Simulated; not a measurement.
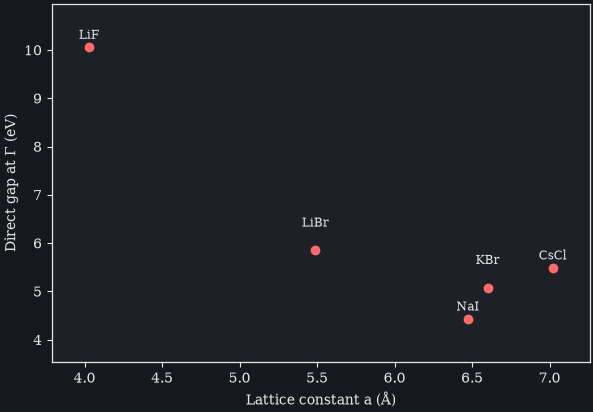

Direct gap at Γ, for five rocksalt crystals against the lattice constant, each in its database cell. All by LAPW with r2SCAN, without spin-orbit coupling, no moments; potentials: all-electron LAPW.

Q: Does the value at Γ follow the lattice constant?

A: Loosely: it tends to fall by about 1.7 eV per Å (correlation −0.90). That rests on LiF alone: without it the correlation is −0.42. More than one element changes from compound to compound, so size isn't the only cause. The lowest value is 4.43 eV (NaI) and the highest 10.06 eV (LiF).

| compound | a (Å) | k mesh | Γ (eV) |
| --- | --- | --- | --- |
| LiF | 4.028 | 10×10×10 | 10.06 |
| LiBr | 5.489 | 8×8×8 | 5.85 |
| NaI | 6.473 | 8×8×8 | 4.43 |
| KBr | 6.600 | 7×7×7 | 5.08 |
| CsCl | 7.020 | 8×8×8 | 5.49 |

LDA, GGA and most meta-GGA functionals understate gaps. Spin-orbit coupling is left out, which matters for Cs, I and Br. The usual form of CsCl is CsCl-type.

Time and hardware: 5 timed runs behind this (inputs of 2 atoms) needed 2.4 to 8.6 s of wall time each (median 5.7 s), on one thread of various AMD EPYC, Arm Neoverse and Intel Xeon processors (where recorded). Of these: r2SCAN band structure, 6.2 s. Some hosts were shared, and the program was a development build.
